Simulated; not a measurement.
## Geometry relaxation of TiC15O32 (charge −1) (part 4 of 4)

The same run, continued: TiC15O32 (defect cell, 48 atoms in the cell, total charge −1); DFT PBE+D3(BJ), scalar-relativistic, plane waves, PAW, spin-polarised; cutoff 420 eV, 2×2×2 k-mesh, Gaussian smearing of 0.01 eV, collinear spins. The structure derives from a Materials Project entry. It belongs to a series of runs on one base structure; here: Ti on a C site (a), charge -1, atoms relaxed at the host's cell.

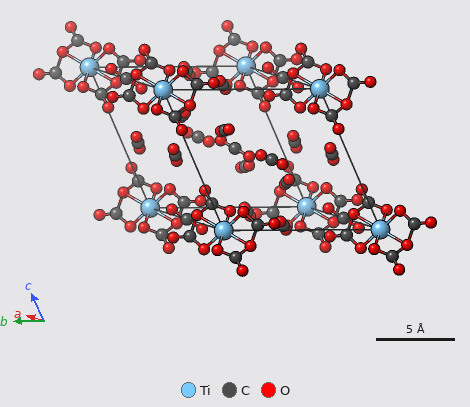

*The geometry at step 21 of the log (ball-and-stick view of the cell of the calculation, seen at an oblique angle).*

Trajectory as extended XYZ (Å, eV, eV/Å), 2 of the 21 frames kept, from step=1 to step=21
```
48
Lattice="0.0000 -10.0534 0.0000 5.5911 -5.0267 6.7430 -5.5911 -5.0267 6.7430" Properties=species:S:1:pos:R:3:forces:R:3 step=1 energy=-24406.38739
Ti    0.0000    0.0000    0.0000    0.0000   0.0000   0.0000
C    -3.5723   -7.1224    6.8207   -0.6885   1.0965  -0.4168
C     0.0000   -5.0267    0.0000    0.0000   0.0000   0.0000
C     0.0000   -5.0267    6.7430    0.0000   0.0000   0.0000
C    -3.5723  -12.9844    6.6654   -0.6885  -1.0965   0.4168
C     0.0000  -10.0534    6.7430    0.0000   0.0000   0.0000
C     3.5723   -7.1224    6.8207    0.6885   1.0965  -0.4168
C     3.5723  -12.9844    6.6654    0.6885  -1.0965   0.4168
C     2.8601   -9.9573    3.5586   -0.0165  -0.1807  -0.1627
C     0.0000   -7.5080   10.0423    0.0000  -0.2969   0.6381
C     2.7310   -5.1227    3.1844    0.0165   0.1807   0.1627
C    -2.8601   -9.9573    3.5586    0.0165  -0.1807  -0.1627
C     0.0000  -12.6479    9.8458    0.0000   0.2941   0.1369
C    -2.7310   -5.1227    3.1844   -0.0165   0.1807   0.1627
C     0.0000   -2.5453    3.4438    0.0000   0.2969  -0.6381
C     0.0000   -7.4589    3.6403    0.0000  -0.2941  -0.1369
O     3.1995  -12.1207    5.9919   -0.3405   0.6885  -0.3580
O     0.0000  -18.9366   12.1728    0.0000   1.4179  -1.3929
O     3.8251   -6.2748    6.0217   -0.5534  -0.5298   0.0187
O    -3.1995  -12.1207    5.9919    0.3405   0.6885  -0.3580
O     0.0000  -14.1834   12.7363    0.0000  -0.0775  -0.0283
O    -3.8251   -6.2748    6.0217    0.5534  -0.5298   0.0187
O     0.0000  -14.0449    6.1984    0.0000  -0.0395   0.0220
O     0.0000   -9.0555    6.1340    0.0000  -0.0433   0.0224
O    -3.8251  -13.8320    7.4644    0.5534   0.5298  -0.0187
O     0.0000   -6.0618    7.2877    0.0000   0.0395  -0.0220
O    -3.1995   -7.9860    7.4942    0.3405  -0.6885   0.3580
O     3.8251  -13.8320    7.4644   -0.5534   0.5298  -0.0187
O     0.0000  -11.0512    7.3521    0.0000   0.0433  -0.0224
O     3.1995   -7.9860    7.4942   -0.3405  -0.6885   0.3580
O     0.0000   -1.1701    1.3133    0.0000  -1.4179   1.3929
O     0.0000   -5.9233    0.7498    0.0000   0.0775   0.0283
O    -2.7103  -15.8447    9.5146    0.0313   0.0923   0.1101
O     0.0000   -8.4443    9.3395    0.0000  -0.0073  -0.3018
O    -2.8449  -11.0195    9.1425    0.0201  -0.0647  -0.0395
O     2.7103  -15.8447    9.5146   -0.0313   0.0923   0.1101
O     0.0000  -13.6527    9.2462    0.0000  -0.1979  -0.0772
O     2.8449  -11.0195    9.1425   -0.0201  -0.0647  -0.0395
O     0.0000   -3.5567    2.8517    0.0000  -0.2035   0.1865
O     0.0000   -8.4559    3.0328    0.0000   0.1180   0.1203
O     2.8449   -9.0872    4.3435   -0.0201   0.0647   0.0395
O     0.0000  -16.5500   10.6344    0.0000   0.2035  -0.1865
O     2.7103   -4.2620    3.9714   -0.0313  -0.0923  -0.1101
O    -2.8449   -9.0872    4.3435    0.0201   0.0647   0.0395
O     0.0000  -11.6509   10.4533    0.0000  -0.1180  -0.1203
O    -2.7103   -4.2620    3.9714    0.0313  -0.0923  -0.1101
O     0.0000  -11.6624    4.1466    0.0000   0.0073   0.3018
O     0.0000   -6.4541    4.2399    0.0000   0.1979   0.0772
48
Lattice="0.0000 -10.0534 0.0000 5.5911 -5.0267 6.7430 -5.5911 -5.0267 6.7430" Properties=species:S:1:pos:R:3:forces:R:3 step=21 energy=-24408.63407
Ti    0.0000    0.0000    0.0000    0.0000   0.0000   0.0000
C    -4.3091   -7.1956    7.4002    0.0079  -0.0016  -0.0070
C     0.0000   -5.0267    0.0000    0.0000   0.0000   0.0000
C     0.0000   -5.0267    6.7430    0.0000   0.0000   0.0000
C    -4.3091  -12.9111    6.0859    0.0079   0.0016   0.0070
C     0.0000  -10.0534    6.7430    0.0000   0.0000   0.0000
C     4.3091   -7.1956    7.4002   -0.0079  -0.0016  -0.0070
C     4.3091  -12.9111    6.0859   -0.0079   0.0016   0.0070
C     2.7673   -9.7876    3.5487    0.0007  -0.0013   0.0004
C     0.0000   -7.4040    9.5229    0.0000  -0.0045   0.0066
C     2.8238   -5.2924    3.1943   -0.0007   0.0013  -0.0004
C    -2.7673   -9.7876    3.5487   -0.0007  -0.0013   0.0004
C     0.0000  -12.4293    9.9883    0.0000  -0.0006   0.0015
C    -2.8238   -5.2924    3.1943    0.0007   0.0013  -0.0004
C     0.0000   -2.6493    3.9631    0.0000   0.0045  -0.0066
C     0.0000   -7.6774    3.4978    0.0000   0.0006  -0.0015
O     3.7337  -11.9568    5.6425    0.0033  -0.0018  -0.0024
O     0.0000  -18.4051   12.1462    0.0000  -0.0005  -0.0085
O     4.0812   -6.3762    6.4447   -0.0001  -0.0007   0.0002
O    -3.7337  -11.9568    5.6425   -0.0033  -0.0018  -0.0024
O     0.0000  -14.3977   12.5374    0.0000  -0.0016   0.0017
O    -4.0812   -6.3762    6.4447    0.0001  -0.0007   0.0002
O     0.0000  -13.9318    6.5268    0.0000  -0.0015   0.0013
O     0.0000   -9.1052    6.0608    0.0000   0.0069  -0.0051
O    -4.0812  -13.7305    7.0414    0.0001   0.0007  -0.0002
O     0.0000   -6.1750    6.9593    0.0000   0.0015  -0.0013
O    -3.7337   -8.1499    7.8436   -0.0033   0.0018   0.0024
O     4.0812  -13.7305    7.0414   -0.0001   0.0007  -0.0002
O     0.0000  -11.0016    7.4253    0.0000  -0.0069   0.0051
O     3.7337   -8.1499    7.8436    0.0033   0.0018   0.0024
O     0.0000   -1.7016    1.3399    0.0000   0.0005   0.0085
O     0.0000   -5.7090    0.9487    0.0000   0.0016  -0.0017
O    -2.8996  -15.6630    9.4925    0.0000   0.0028   0.0014
O     0.0000   -8.5045    9.1244    0.0000   0.0032  -0.0028
O    -2.8344  -11.1806    9.1491    0.0006   0.0013   0.0019
O     2.8996  -15.6630    9.4925    0.0000   0.0028   0.0014
O     0.0000  -13.4705    9.4621    0.0000  -0.0010  -0.0013
O     2.8344  -11.1806    9.1491   -0.0006   0.0013   0.0019
O     0.0000   -3.7498    3.5788    0.0000  -0.0015   0.0033
O     0.0000   -8.7206    2.9685    0.0000  -0.0016   0.0003
O     2.8344   -8.9261    4.3370   -0.0006  -0.0013  -0.0019
O     0.0000  -16.3569    9.9073    0.0000   0.0015  -0.0033
O     2.8996   -4.4437    3.9936    0.0000  -0.0028  -0.0014
O    -2.8344   -8.9261    4.3370    0.0006  -0.0013  -0.0019
O     0.0000  -11.3862   10.5176    0.0000   0.0016  -0.0003
O    -2.8996   -4.4437    3.9936    0.0000  -0.0028  -0.0014
O     0.0000  -11.6022    4.3617    0.0000  -0.0032   0.0028
O     0.0000   -6.6363    4.0240    0.0000   0.0010   0.0013
```

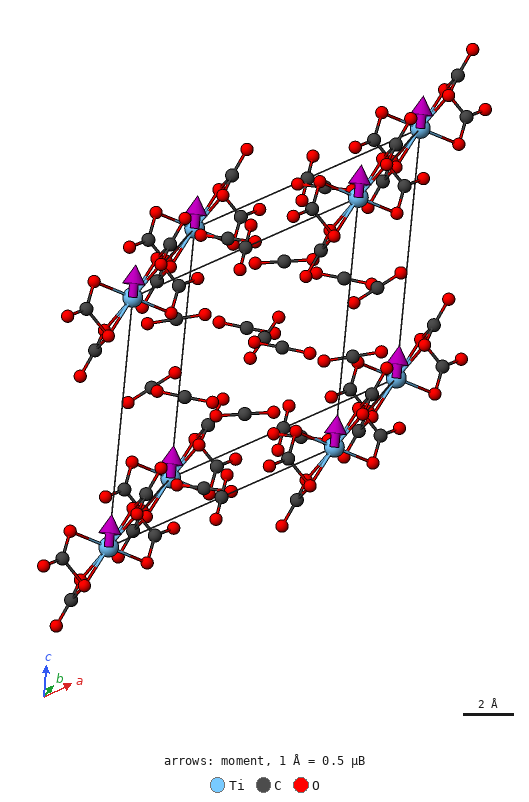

*Magnetic moments of the sites as pink arrows (ball-and-stick view of the cell of the calculation, seen slightly off an axis); small moments hardly show. The run is collinear, so the axis drawn is arbitrary.*

Site moments: Ti1 (0.67 μB). They are counted near the atoms and needn't add up to the moment of the cell. Atoms are counted from 1 in the order of the input.

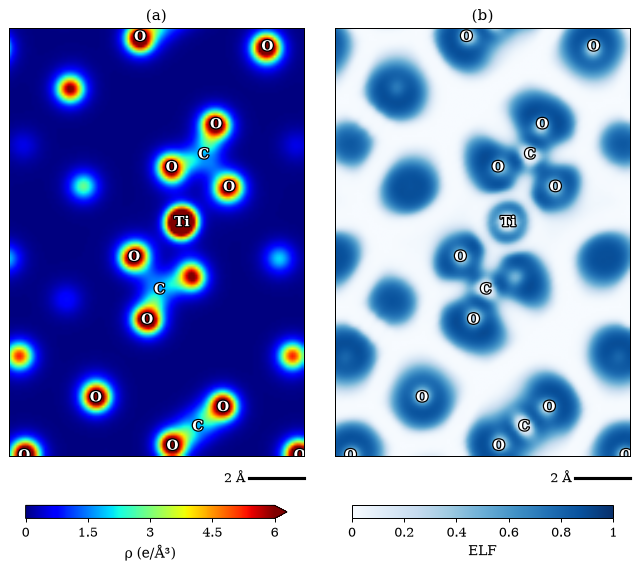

*(a) valence electron density; (b) electron localisation function on the (11̄0) plane of the calculation cell.*

The plane passes through Ti, C and O nuclei. C–O (1.17 Å): ρ is about 3.6 e/Å³ halfway; the ELF peaks at about 0.80 between the atoms (inside overlapping PAW spheres, so only a guide) (a multiple bond by its length, whose ELF region spreads away from the axis). Ti–O (2.05 Å): the density is about 0.59 e/Å³ at the midpoint; the ELF is about 0.20 at the midpoint. C–O (1.28 Å): ρ at the midpoint is about 2.9 e/Å³; the ELF peaks at about 0.85 between the atoms (inside overlapping PAW spheres, so only a guide) (a polar covalent bond). Ti–O (2.17 Å): ρ is about 0.44 e/Å³ halfway; the ELF is about 0.20 at the midpoint. The density dies away to nearly zero in the voids. The strong features right at Ti lie inside the PAW spheres (semicore, d or f shells) and say nothing about bonding. The plotted fields are those of the smooth pseudo-waves, so they aren't physical inside the PAW spheres.

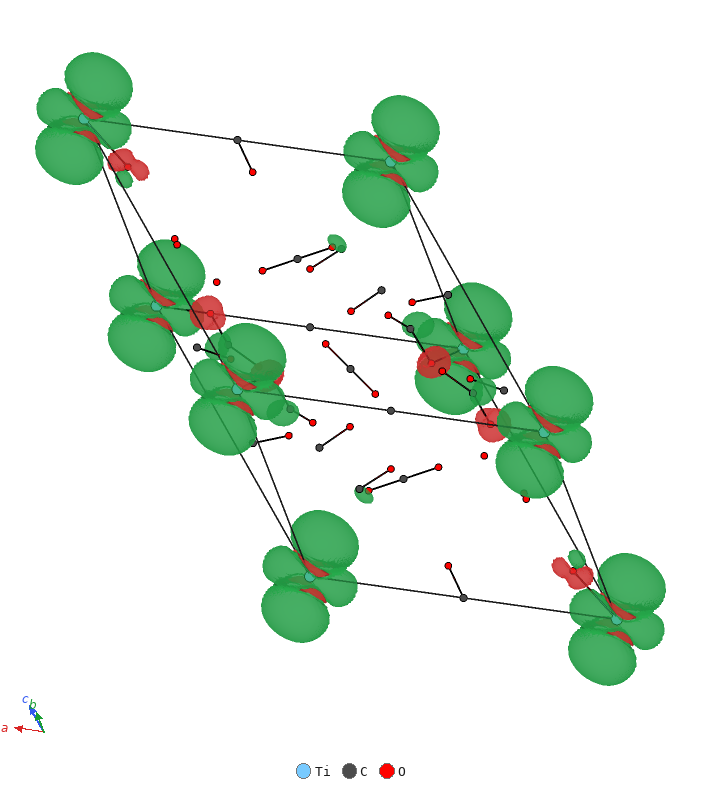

*Isosurfaces of the magnetisation density (up minus down) at +0.005 (green) and −0.005 e/Å³ (red), seen at an oblique angle. Sticks mark near contacts. The outline is the calculation cell.*

The largest spin moments sit on Ti: +0.7 μB in one cell of 48 atoms: a single local moment. The cell of the calculation (48 atoms) carries 1.0 μB net.

This output came from the following input.

Input file
```yaml
crystal:
  lattice:
    - [0.0, -10.0533636972, 0.0]
    - [5.5911397732, -5.0266818486, 6.7430432422]
    - [-5.5911397732, -5.0266818486, 6.7430432422]
  atoms:
    - { symbol: Ti, position: [0.0, 0.0, 0.0], spin: 2.0 }
    - { symbol: C, position: [0.2026978295, 0.1862962732, 0.8252183076] }
    - { symbol: C, position: [0.5, 0.0, 0.0] }
    - { symbol: C, position: [0.0, 0.5, 0.5] }
    - { symbol: C, position: [0.7973021705, 0.1747816924, 0.8137037268] }
    - { symbol: C, position: [0.5, 0.5, 0.5] }
    - { symbol: C, position: [0.2026978295, 0.8252183076, 0.1862962732] }
    - { symbol: C, position: [0.7973021705, 0.8137037268, 0.1747816924] }
    - { symbol: C, position: [0.7265758576, 0.5196473943, 0.0080971088] }
    - { symbol: C, position: [0.0021761813, 0.7446430617, 0.7446430617] }
    - { symbol: C, position: [0.2734241424, 0.4803526057, -0.0080971088] }
    - { symbol: C, position: [0.7265758576, 0.0080971088, 0.5196473943] }
    - { symbol: C, position: [0.5280001074, 0.7300727649, 0.7300727649] }
    - { symbol: C, position: [0.2734241424, -0.0080971088, 0.4803526057] }
    - { symbol: C, position: [-0.0021761813, 0.2553569383, 0.2553569383] }
    - { symbol: C, position: [0.4719998926, 0.2699272351, 0.2699272351] }
    - { symbol: O, position: [0.7613319703, 0.7304295594, 0.1581789512] }
    - { symbol: O, position: [0.9809953089, 0.9026168793, 0.9026168793] }
    - { symbol: O, position: [0.1776347316, 0.7885800469, 0.10444047] }
    - { symbol: O, position: [0.7613319703, 0.1581789512, 0.7304295594] }
    - { symbol: O, position: [0.4664097437, 0.9444018371, 0.9444018371] }
    - { symbol: O, position: [0.1776347316, 0.10444047, 0.7885800469] }
    - { symbol: O, position: [0.9374196705, 0.4596142745, 0.4596142745] }
    - { symbol: O, position: [0.4459104694, 0.4548360864, 0.4548360864] }
    - { symbol: O, position: [0.8223652684, 0.2114199531, 0.89555953] }
    - { symbol: O, position: [0.0625803295, 0.5403857255, 0.5403857255] }
    - { symbol: O, position: [0.2386680297, 0.2695704406, 0.8418210488] }
    - { symbol: O, position: [0.8223652684, 0.89555953, 0.2114199531] }
    - { symbol: O, position: [0.5540895306, 0.5451639136, 0.5451639136] }
    - { symbol: O, position: [0.2386680297, 0.8418210488, 0.2695704406] }
    - { symbol: O, position: [0.0190046911, 0.0973831207, 0.0973831207] }
    - { symbol: O, position: [0.5335902563, 0.0555981629, 0.0555981629] }
    - { symbol: O, position: [0.8705463767, 0.4631448548, 0.9478860808] }
    - { symbol: O, position: [0.1474202691, 0.6925305907, 0.6925305907] }
    - { symbol: O, position: [0.4181800709, 0.4235102491, 0.9323379374] }
    - { symbol: O, position: [0.8705463767, 0.9478860808, 0.4631448548] }
    - { symbol: O, position: [0.6724130191, 0.6856066692, 0.6856066692] }
    - { symbol: O, position: [0.4181800709, 0.9323379374, 0.4235102491] }
    - { symbol: O, position: [0.1423312764, 0.2114526902, 0.2114526902] }
    - { symbol: O, position: [0.6162114025, 0.2248857239, 0.2248857239] }
    - { symbol: O, position: [0.5818199291, 0.5764897509, 0.0676620626] }
    - { symbol: O, position: [0.8576687236, 0.7885473098, 0.7885473098] }
    - { symbol: O, position: [0.1294536233, 0.5368551452, 0.0521139192] }
    - { symbol: O, position: [0.5818199291, 0.0676620626, 0.5764897509] }
    - { symbol: O, position: [0.3837885975, 0.7751142761, 0.7751142761] }
    - { symbol: O, position: [0.1294536233, 0.0521139192, 0.5368551452] }
    - { symbol: O, position: [0.8525797309, 0.3074694093, 0.3074694093] }
    - { symbol: O, position: [0.3275869809, 0.3143933308, 0.3143933308] }
  host:
    lattice:
      - [2.7955698866, -2.5133409243, 0.0]
      - [2.7955698866, 2.5133409243, 0.0]
      - [0.0, 0.0, 6.7430432422]
    atoms:
      - { symbol: C, position: [0.0, 0.0, 0.0] }
      - { symbol: C, position: [0.5, 0.5, 0.5] }
      - { symbol: O, position: [0.8132776039, 0.1867223961, 0.8966186661] }
      - { symbol: O, position: [0.1867223961, 0.8132776039, 0.1033813339] }
      - { symbol: O, position: [0.6867223961, 0.3132776039, 0.3966186661] }
      - { symbol: O, position: [0.3132776039, 0.6867223961, 0.6033813339] }
total_charge: -1
basis:
  ecutwfc: 420
  xc_grid: 2
kpoints:
  mp_grid: { grid: [2, 2, 2], shift: [0.0, 0.0, 0.0] }
hamiltonian:
  xc: pbe
  dispersion: d3bj
scf:
  occupations: { method: gaussian, width: 0.01 }
output:
  forces: true
  stress: false
  eigenvalues: true
  populations: true
  charged_corrections:
    defect_position: [0.0, 0.0, 0.0]
    epsilon: [[1.7655, 0.0, 0.0], [0.0, 2.3049, 0.0], [0.0, 0.0, 2.0937]]
  write_density: true
  write_potential: true
  elf: true
  volumetric_format: npy
magnetization:
  spin_polarized: true
relax:
  adjacent_minimum: "off"
  f_tol: 0.025
  max_steps: 45
```

Command:
```bash
dft run input.yaml --threads 4 --pin off --max-ram 6144MiB --backend cpu --events-out ev --progress --plain --runs-dir out
```

Key numbers

```json
{"quantity": "outcome", "value": "converged"}
{"quantity": "electrons treated", "value": "265"}
{"quantity": "free energy", "value": "−24408.6341 eV"}
{"quantity": "Fermi energy", "value": "1.991 eV"}
{"quantity": "gap on the k-point mesh", "value": "0.59 eV"}
{"quantity": "net moment of the cell", "value": "1.00 μB"}
{"quantity": "integrated absolute moment", "value": "1.13 μB"}
{"quantity": "final volume", "value": "758.05 Å³"}
{"quantity": "largest force (length of the vector) at the end", "value": "0.011 eV/Å"}
{"quantity": "hardware", "value": "4 threads of Intel Xeon (Granite Rapids), 176 GiB of memory available, shared host"}
{"quantity": "wall time", "value": "7.7 min (CPU time 30 min)"}
{"quantity": "peak memory", "value": "3.5 GiB"}
```
